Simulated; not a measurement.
## C28H: nudged elastic band (part 2 of 2)

C28H (defect cell, 29 atoms in the cell); DFT PBE, scalar-relativistic, plane waves, PAW, no spin polarisation; cutoff 420 eV, 4×4×3 k-mesh, Gaussian smearing of 0.1 eV. The structure derives from a Materials Project entry. It belongs to a series of runs on one base structure; here: climbing-image band for the jump of H by 1.81 A.

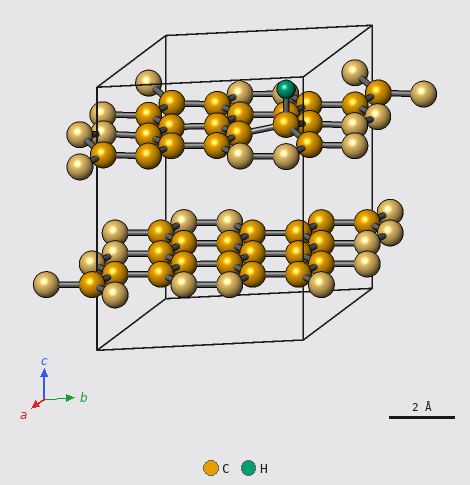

Fig. 1: The starting structure (ball-and-stick view of the cell of the calculation, seen slightly off an axis; neighbours outside the cell are drawn fainter). An atom can appear more than once, as a periodic image.

Output, continued
```
  k-point 0: bands = ["-14.8755", "-14.7039", "-11.7529", "-11.5575", "-11.5571", "-11.5409", "-11.5402", "-11.4933", "-11.4107", "-11.4105", "-11.4071", "-11.4070", "-11.4055", "-11.4039", "-5.7341", "-5.4163", "-5.3889", "-5.3888", "-5.3603", "-5.3600", "-5.3287", "-5.3235", "-5.2970", "-5.2966", "-5.2440", "-5.2439", "-3.8030", "-2.6451", "-2.6308", "-2.5922", "-2.5841", "-2.5836", "-2.5781", "-2.5777", "-2.5460", "-2.5332", "-2.5329", "-2.4951", "-2.4946", "-2.3303", "-1.3578", "0.5031", "0.5032", "0.5520", "0.5525", "0.6221", "1.2040", "1.2546", "1.2549", "1.2566", "1.2571", "1.3059", "1.7686", "1.7690", "1.7789", "1.7792", "5.3859", "7.9709", "8.0925", "8.4595", "8.4596", "8.5649", "8.5652", "8.6456", "8.8469", "8.8778", "8.8782", "8.8955", "8.8957", "11.3701", "12.1562", "12.1709", "12.1712", "12.2611", "12.2612", "12.2930", "12.9988", "12.9992", "13.0259", "13.0260", "13.4988", "13.8458", "14.0278", "14.0284", "14.1697", "14.1881"]
  k-point 1: bands = ["-14.8735", "-14.7061", "-11.7518", "-11.5565", "-11.5561", "-11.5397", "-11.5390", "-11.4916", "-11.4120", "-11.4118", "-11.4082", "-11.4080", "-11.4067", "-11.4057", "-5.7323", "-5.4161", "-5.3884", "-5.3882", "-5.3603", "-5.3600", "-5.3291", "-5.3241", "-5.2970", "-5.2966", "-5.2446", "-5.2444", "-3.7755", "-2.6491", "-2.6297", "-2.6068", "-2.5835", "-2.5830", "-2.5776", "-2.5773", "-2.5420", "-2.5334", "-2.5331", "-2.4955", "-2.4950", "-2.3732", "-1.3312", "0.5341", "0.5342", "0.5864", "0.5868", "0.6605", "1.1705", "1.2168", "1.2174", "1.2180", "1.2183", "1.2586", "1.7649", "1.7653", "1.7748", "1.7752", "5.4681", "8.0216", "8.4350", "8.4676", "8.4677", "8.5741", "8.5744", "8.6364", "8.8397", "8.8656", "8.8660", "8.8803", "8.8806", "10.4604", "12.0245", "12.6076", "12.6078", "12.6954", "12.6955", "12.7354", "13.0026", "13.0031", "13.0076", "13.0269", "13.0270", "13.9453", "13.9457", "14.0490", "14.0828", "14.1057"]
  k-point 2: bands = ["-14.6647", "-14.4941", "-12.9935", "-12.8351", "-12.1992", "-12.1410", "-12.0242", "-12.0095", "-10.6150", "-10.5516", "-10.4512", "-10.4313", "-9.8262", "-9.7037", "-7.3540", "-7.2769", "-7.2107", "-7.1574", "-5.8748", "-5.7796", "-5.1269", "-5.0066", "-4.2880", "-4.2212", "-4.1909", "-4.1247", "-3.7466", "-3.6017", "-3.5543", "-3.1608", "-3.1326", "-2.5801", "-2.5388", "-2.1559", "-1.9710", "-1.9230", "-1.7866", "-1.2755", "-1.2434", "-1.1974", "-1.1603", "-0.6216", "-0.2568", "-0.1403", "0.6016", "0.6137", "0.8735", "0.9052", "1.0032", "1.2379", "1.2703", "1.6518", "2.1117", "2.2163", "2.3331", "2.8613", "5.1650", "6.5019", "6.8940", "7.0697", "7.4049", "7.5924", "8.0436", "8.6408", "9.2614", "9.5742", "9.7764", "10.2772", "10.6212", "11.1023", "11.4042", "11.4473", "11.9605", "12.4006", "12.5540", "12.6027", "12.7684", "13.0603", "13.1469", "13.1924", "13.5558", "13.6280", "13.7311", "13.8022", "13.8359", "13.8911"]
  k-point 25: bands = ["-14.0819", "-13.9808", "-13.8693", "-13.8683", "-12.4016", "-12.3427", "-12.2272", "-12.2133", "-9.6221", "-9.5186", "-9.3483", "-9.2631", "-9.1862", "-9.1857", "-8.5046", "-8.4781", "-7.5441", "-7.4879", "-7.4274", "-7.4189", "-4.7606", "-4.5609", "-4.5448", "-4.4851", "-4.3587", "-4.3487", "-4.2895", "-4.2856", "-3.2890", "-2.2883", "-1.6972", "-1.6876", "-1.5637", "-1.5088", "-1.3532", "-1.3344", "-1.3088", "-1.2362", "-1.1046", "-0.9973", "-0.9682", "-0.9628", "-0.8083", "-0.3894", "0.0497", "0.1245", "0.1347", "0.1993", "0.3774", "0.4837", "1.4534", "2.4945", "2.5157", "2.9387", "3.2677", "3.3222", "5.0736", "5.9373", "6.1914", "6.2491", "6.2695", "6.5023", "8.3143", "9.4184", "9.4585", "9.5892", "9.8659", "9.9807", "10.8855", "11.5109", "11.5917", "11.6323", "11.9497", "12.1575", "12.4691", "12.8492", "12.8619", "12.9868", "13.0550", "13.1585", "13.2859", "13.3027", "13.4600", "13.5331", "13.5485", "13.6507"]
this run last wrote the band of iteration 9 to [file]
--- NEB band (5 images, 9 band iterations, 393 SCF iterations) ---
  forward barrier  = 0.775388 eV
  backward barrier = 0.775388 eV
  lagrangian_above_aufbau_ev (what the smearing adds, to first order; not taken off the barriers): saddle image -0.011113 eV, end points -0.020412 and -0.020412 eV
  climbing image's point = of an order that was not read
  energies are F+E_penalty+E_count in eV, relative to image 0
  image     s (Å)  Δ vs image 0  max|band force component| (eV/Å)
      0    0.0000      0.000000                                 —
      1    2.1813      0.005698                          3.457e-2
  *   2    4.3620      0.775388                          1.696e-2
      3    6.5431      0.005707                          3.469e-2
      4    8.7248      0.000000                                 —
  climbing-image geometry (image 2):
  cell:  # Å, volume = 312.2141 Å³
    - [1.2332663983, -6.4082401833, 0.0]
    - [4.9330655932, 4.2721601222, 0.0]
    - [0.0, 0.0, 8.4654490661]
  atoms:
    - { symbol: C, position: [0.8338487481150151, 0.1693410452620665, 0.19893103030828815] }
    - { symbol: C, position: [0.4049305445899597, 0.023565818488400753, 0.20630082445555434] }
    - { symbol: C, position: [-0.021497557417345187, -0.11969488004581985, 0.1988557977455003] }
    - { symbol: C, position: [0.6905834599762792, 0.4525247651167785, 0.2063023981997751] }
    - { symbol: C, position: [0.2616224572648923, 0.3092216943122056, 0.2063082635356516] }
    - { symbol: C, position: [0.5447803699628692, 0.7356611585111932, 0.19886745359189223] }
    - { symbol: C, position: [0.11904485562453501, 0.5950950742459367, 0.21004499296183785] }
    - { symbol: C, position: [0.8808461585293068, 0.4046217238629801, 0.7936996688446111] }
    - { symbol: C, position: [0.45238496284847995, 0.26205305060124534, 0.7899414503218691] }
    - { symbol: C, position: [0.0266610383961949, 0.1214961953934437, 0.8011597022171595] }
    - { symbol: C, position: [0.7375788438687442, 0.6877954499885028, 0.8010852929815016] }
    - { symbol: C, position: [0.3098081341333513, 0.5479277766988996, 0.7936936290911629] }
    - { symbol: C, position: [0.592917545168449, 0.9768448385866172, 0.8011710791738054] }
    - { symbol: C, position: [0.16649821565945033, 0.8335826707415223, 0.7937008523453963] }
    - { symbol: C, position: [0.6436752903163407, 0.21542808719546394, 0.20521369138512874] }
    - { symbol: C, position: [0.21475956904215227, 0.07049404154070113, 0.20520678648046464] }
    - { symbol: C, position: [0.7857111410611929, -0.07155842103330419, 0.17588703775267064] }
    - { symbol: C, position: [0.49871964108710304, 0.4993845424476064, 0.205201303153185] }
    - { symbol: C, position: [0.07113451043149369, 0.35710229899715534, 0.20615200967867986] }
    - { symbol: C, position: [0.3570332091881884, 0.7852062922460957, 0.20614483472095205] }
    - { symbol: C, position: [0.9289457144050315, 0.6429940531391682, 0.20612593667195991] }
    - { symbol: C, position: [0.9277515920091959, 0.6417155190384877, 0.7947911090200719] }
    - { symbol: C, position: [0.5002963324410545, 0.5000461675708807, 0.7938461734954401] }
    - { symbol: C, position: [0.07271482350307551, 0.3577648362950297, 0.7948033245228626] }
    - { symbol: C, position: [0.785718092576443, 0.9287041373332382, 0.8241845780105383] }
    - { symbol: C, position: [0.3566687140500443, 0.7866575164423941, 0.7947970762763228] }
    - { symbol: C, position: [0.6424828719927903, 0.2141524531436436, 0.7938720398627245] }
    - { symbol: C, position: [0.21439602868946234, 1.0719430949829842, 0.793852574181496] }
    - { symbol: H, position: [0.7856989781362526, 0.9285004274464835, -0.0001409109865001633] }
```

The last band as extended XYZ (Å, eV, eV/Å)
```
29
Lattice="1.2333 -6.4082 0.0000 4.9331 4.2722 0.0000 0.0000 0.0000 8.4654" Properties=species:S:1:pos:R:3:forces:R:3 image=0 energy=-7040.76778
C     2.3432   -4.3585    2.1174    0.0070   0.0028   0.0028
C     1.1097   -2.2226    2.1172    0.0000   0.0015  -0.0002
C    -0.1235   -0.0867    2.1188    0.0070  -0.0038  -0.0099
C     3.5761   -2.2225    2.1174   -0.0077  -0.0064   0.0024
C     2.3429   -0.0865    2.1168   -0.0065   0.0030   0.0017
C     4.8094   -0.0862    2.1187    0.0006   0.0065  -0.0065
C     3.5762    2.0494    2.1165    0.0002  -0.0031   0.0019
C     2.6199   -4.1933    6.2521    0.0040  -0.0093  -0.0021
C     1.3908   -2.0553    6.1913   -0.0062  -0.0061  -0.0081
C     0.1883    0.0641    6.2965   -0.0048   0.0025   0.0085
C     3.8278   -2.0736    6.2971   -0.0009   0.0011   0.0081
C     2.6279    0.0781    6.2523    0.0036   0.0003  -0.0074
C     5.0898    0.1155    6.2978   -0.0047  -0.0061   0.0056
C     3.8575    2.2212    6.2524    0.0089   0.0033  -0.0024
C     2.3429   -2.9346    2.1170   -0.0029  -0.0011  -0.0013
C     1.1099   -0.7987    2.1172    0.0030  -0.0022   0.0019
C     1.1099   -5.0705    2.1192    0.0071   0.0010  -0.0063
C     3.5760   -0.7985    2.1177   -0.0073   0.0015  -0.0029
C     2.3430    1.3375    2.1163    0.0000   0.0013   0.0059
C     4.8094    1.3377    2.1173    0.0014   0.0090   0.0005
C     4.8093   -2.9347    2.1174    0.0006  -0.0084   0.0010
C     3.8420   -3.4797    6.2573   -0.0143   0.0018  -0.0072
C     2.6246   -1.3491    6.2334   -0.0045   0.0056   0.0028
C     1.3988    0.7794    6.2566    0.0004  -0.0003  -0.0014
C     5.0908   -1.3435    6.6063   -0.0006   0.0020   0.0008
C     3.8649    0.8061    6.2573   -0.0003   0.0029  -0.0007
C     1.3856   -3.4770    6.2341    0.0100   0.0094  -0.0033
C     5.0951    2.9320    6.2337    0.0087  -0.0117  -0.0026
H     5.0920   -1.3445   -0.7306   -0.0019   0.0029   0.0190
29
Lattice="1.2333 -6.4082 0.0000 4.9331 4.2722 0.0000 0.0000 0.0000 8.4654" Properties=species:S:1:pos:R:3:forces:R:3 image=2 energy=-7039.99240
C     1.8637   -4.6201    1.6840    0.0016  -0.0001  -0.0032
C     0.6156   -2.4942    1.7464    0.0010  -0.0022   0.0009
C    -0.6170   -0.3736    1.6834   -0.0044   0.0016   0.0030
C     3.0840   -2.4922    1.7464    0.0020  -0.0016  -0.0006
C     1.8481   -0.3555    1.7465   -0.0023   0.0024   0.0000
C     4.3009   -0.3482    1.6835   -0.0006  -0.0049   0.0025
C     3.0825    1.7795    1.7781    0.0007   0.0036   0.0001
C     3.0823   -3.9161    6.7190   -0.0012   0.0028   0.0008
C     1.8506   -1.7795    6.6872   -0.0006  -0.0035   0.0002
C     0.6322    0.3482    6.7822    0.0056   0.0024  -0.0072
C     4.3026   -1.7882    6.7815   -0.0068  -0.0030  -0.0014
C     3.0850    0.3555    6.7190    0.0011  -0.0026   0.0001
C     5.5501    0.3737    6.7823    0.0045   0.0038  -0.0077
C     4.3175    2.4942    6.7190   -0.0003   0.0012  -0.0007
C     1.8565   -3.2045    1.7372   -0.0022   0.0021  -0.0003
C     0.6126   -1.0751    1.7372   -0.0025   0.0014  -0.0032
C     0.6160   -5.3407    1.4890   -0.0018  -0.0008   0.0153
C     3.0786   -1.0625    1.7371    0.0060   0.0052  -0.0027
C     1.8493    1.0698    1.7452    0.0004  -0.0027   0.0004
C     4.3138    1.0666    1.7451   -0.0028  -0.0040  -0.0024
C     4.3176   -3.2059    1.7449    0.0052   0.0003  -0.0008
C     4.3098   -3.2037    6.7283    0.0005  -0.0011   0.0000
C     3.0838   -1.0697    6.7203    0.0003   0.0018  -0.0003
C     1.8546    1.0625    6.7284   -0.0066  -0.0070   0.0032
C     5.5504   -1.0675    6.9771    0.0012   0.0005   0.0077
C     4.3205    1.0751    6.7283    0.0042  -0.0008   0.0036
C     1.8488   -3.2023    6.7205   -0.0067  -0.0008   0.0015
C     5.5524    3.2056    6.7203    0.0032   0.0052   0.0032
H     5.5493   -1.0682   -0.0012    0.0015   0.0008  -0.0119
29
Lattice="1.2333 -6.4082 0.0000 4.9331 4.2722 0.0000 0.0000 0.0000 8.4654" Properties=species:S:1:pos:R:3:forces:R:3 image=4 energy=-7040.76778
C     2.3386   -4.3346    2.1684    0.0009  -0.0011  -0.0081
C     1.0756   -2.2212    2.2131   -0.0089  -0.0033   0.0024
C    -0.1567   -0.1155    2.1677    0.0047   0.0061  -0.0056
C     3.5464   -2.2149    2.2133   -0.0040   0.0093   0.0021
C     2.3051   -0.0781    2.2132   -0.0036  -0.0003   0.0074
C     4.7448   -0.0641    2.1689    0.0048  -0.0025  -0.0085
C     3.5423    2.0553    2.2741    0.0062   0.0061   0.0081
C     2.5902   -4.1857    6.3481    0.0077   0.0064  -0.0024
C     1.3569   -2.0494    6.3490   -0.0002   0.0031  -0.0019
C     0.1237    0.0862    6.3467   -0.0006  -0.0065   0.0065
C     3.8232   -2.0497    6.3481   -0.0070  -0.0028  -0.0028
C     2.5902    0.0865    6.3487    0.0065  -0.0030  -0.0017
C     5.0565    0.0867    6.3467   -0.0070   0.0038   0.0099
C     3.8233    2.2226    6.3483    0.0000  -0.0015   0.0002
C     2.3243   -2.9285    2.2082    0.0143  -0.0018   0.0072
C     1.0681   -0.8061    2.2081    0.0003  -0.0029   0.0007
C     1.0756   -5.0647    1.8591    0.0006  -0.0020  -0.0008
C     3.5343   -0.7794    2.2088   -0.0004   0.0003   0.0014
C     2.3084    1.3491    2.2320    0.0045  -0.0056  -0.0028
C     4.7710    1.3401    2.2317   -0.0087   0.0117   0.0026
C     4.7807   -2.9312    2.2314   -0.0100  -0.0094   0.0033
C     3.8234   -3.4736    6.3484    0.0029   0.0011   0.0013
C     2.5901   -1.3375    6.3492    0.0000  -0.0013  -0.0059
C     1.3570    0.7985    6.3477    0.0073  -0.0015   0.0029
C     5.0565   -1.3377    6.3463   -0.0071  -0.0010   0.0063
C     3.8232    0.7987    6.3483   -0.0030   0.0022  -0.0019
C     1.3570   -3.4735    6.3481   -0.0006   0.0084  -0.0010
C     5.0567    2.9344    6.3482   -0.0014  -0.0090  -0.0005
H     6.0074   -0.7916    0.7306    0.0019  -0.0029  -0.0190
```

This output came from the following input.

The input
```yaml
crystal:
  lattice:
    - [1.2332663983, -6.4082401833, 0.0]
    - [4.9330655932, 4.2721601222, 0.0]
    - [0.0, 0.0, 8.4654490661]
  atoms:
    - { symbol: C, position: [0.8544041874, 0.2613939247, 0.2501178804] }
    - { symbol: C, position: [0.4258383612, 0.1184968962, 0.2500969717] }
    - { symbol: C, position: [-0.0027009901, -0.0243519963, 0.2502864525] }
    - { symbol: C, position: [0.7115221279, 0.5470457983, 0.2501198865] }
    - { symbol: C, position: [0.2829575299, 0.4041980256, 0.2500492808] }
    - { symbol: C, position: [0.5686336964, 0.8327641974, 0.2502782249] }
    - { symbol: C, position: [0.1401231727, 0.6899062482, 0.2500130931] }
    - { symbol: C, position: [0.8643652079, 0.3149981744, 0.7385465997] }
    - { symbol: C, position: [0.4360121656, 0.1729336521, 0.7313625433] }
    - { symbol: C, position: [0.0132408473, 0.0348551427, 0.7437897582] }
    - { symbol: C, position: [0.7207570021, 0.5957489325, 0.7438551953] }
    - { symbol: C, position: [0.2939670116, 0.4592228711, 0.7385620843] }
    - { symbol: C, position: [0.5741274283, 0.8882336046, 0.7439377225] }
    - { symbol: C, position: [0.1497374943, 0.7445324185, 0.7385731188] }
    - { symbol: C, position: [0.6639178337, 0.3089555643, 0.2500752043] }
    - { symbol: C, position: [0.2353963812, 0.1661419961, 0.2500965518] }
    - { symbol: C, position: [0.8067766318, 0.0232908557, 0.250334314] }
    - { symbol: C, position: [0.5210364034, 0.5946547199, 0.2501587874] }
    - { symbol: C, position: [0.0925016609, 0.4518273889, 0.2499869069] }
    - { symbol: C, position: [0.3781725182, 0.88038973, 0.2501072004] }
    - { symbol: C, position: [0.9496360863, 0.7375100787, 0.2501198115] }
    - { symbol: C, position: [0.9104771328, 0.5512078923, 0.739156137] }
    - { symbol: C, position: [0.4844778334, 0.4109268685, 0.7363346552] }
    - { symbol: C, position: [0.0577848354, 0.269112668, 0.7390777635] }
    - { symbol: C, position: [0.7694023312, 0.8396175067, 0.7803844606] }
    - { symbol: C, position: [0.3398769276, 0.6985062434, 0.7391583722] }
    - { symbol: C, position: [0.6255755747, 0.1244906436, 0.7364162857] }
    - { symbol: C, position: [0.1980183007, 0.9833396088, 0.7363695721] }
    - { symbol: H, position: [0.7696724685, 0.8397930618, -0.0862988536] }
basis:
  ecutwfc: 420
  xc_grid: 2
kpoints:
  mp_grid: { grid: [4, 4, 3], shift: [0.0, 0.0, 0.0] }
hamiltonian:
  xc: pbe
scf:
  occupations: { method: gaussian, width: 0.1 }
output:
  forces: true
neb:
  images: 3
  f_tol: 0.05
  max_iterations: 70
  order_check: false
  final_atoms:
    - { symbol: C, position: [0.8506715694, 0.2613939247, 0.2561448047] }
    - { symbol: C, position: [0.4216910772, 0.1126104386, 0.2614268812] }
    - { symbol: C, position: [-0.0026988569, -0.0310907475, 0.2560622775] }
    - { symbol: C, position: [0.7070633635, 0.5421446828, 0.2614534003] }
    - { symbol: C, position: [0.2774615598, 0.397919986, 0.2614379157] }
    - { symbol: C, position: [0.5581877241, 0.8222877145, 0.2562102418] }
    - { symbol: C, position: [0.1354164058, 0.6842092051, 0.2686374567] }
    - { symbol: C, position: [0.8599064436, 0.3100970589, 0.7498801135] }
    - { symbol: C, position: [0.4313053987, 0.167236609, 0.7499869069] }
    - { symbol: C, position: [0.002794875, 0.0243786597, 0.7497217751] }
    - { symbol: C, position: [0.717024384, 0.5957489325, 0.7498821196] }
    - { symbol: C, position: [0.2884710415, 0.4529448315, 0.7499507192] }
    - { symbol: C, position: [0.5741295615, 0.8814948534, 0.7497135475] }
    - { symbol: C, position: [0.1455902102, 0.7386459609, 0.7499030283] }
    - { symbol: C, position: [0.6609514386, 0.3059349649, 0.260843863] }
    - { symbol: C, position: [0.2315516438, 0.1586366137, 0.2608416278] }
    - { symbol: C, position: [0.8020262402, 0.0175253505, 0.2196155394] }
    - { symbol: C, position: [0.5136437361, 0.5880301892, 0.2609222365] }
    - { symbol: C, position: [0.086950738, 0.4462159886, 0.2636653448] }
    - { symbol: C, position: [0.3734102707, 0.8738032483, 0.2636304279] }
    - { symbol: C, position: [0.9458529967, 0.7326522135, 0.2635837143] }
    - { symbol: C, position: [0.9075107377, 0.5481872929, 0.7499247957] }
    - { symbol: C, position: [0.4789269106, 0.4053154682, 0.7500130931] }
    - { symbol: C, position: [0.0503921681, 0.2624881372, 0.7498412126] }
    - { symbol: C, position: [0.7646519396, 0.8338520014, 0.749665686] }
    - { symbol: C, position: [0.3360321902, 0.691000861, 0.7499034482] }
    - { symbol: C, position: [0.6217924852, 0.1196327784, 0.7498801885] }
    - { symbol: C, position: [0.1932560532, 0.9767531272, 0.7498927996] }
    - { symbol: H, position: [0.8017561029, 1.0173497953, 0.0862988536] }
```

Command:
```bash
dft run input.yaml --threads 4 --pin off --max-ram 10240MiB --backend cpu --events-out ev --progress --plain --runs-dir out
```

Key numbers

```csv
quantity,value
outcome,converged
"highest image above the start",0.775 eV
"highest image above the end",0.775 eV
electrons treated,113
hardware,"4 threads of AMD EPYC (Zen 3), 189 GiB of memory available, shared host"
wall time,34 min (CPU time 1.6 h)
peak memory,2.5 GiB
```

Whether the highest image is a saddle point, and of what order, was not checked.
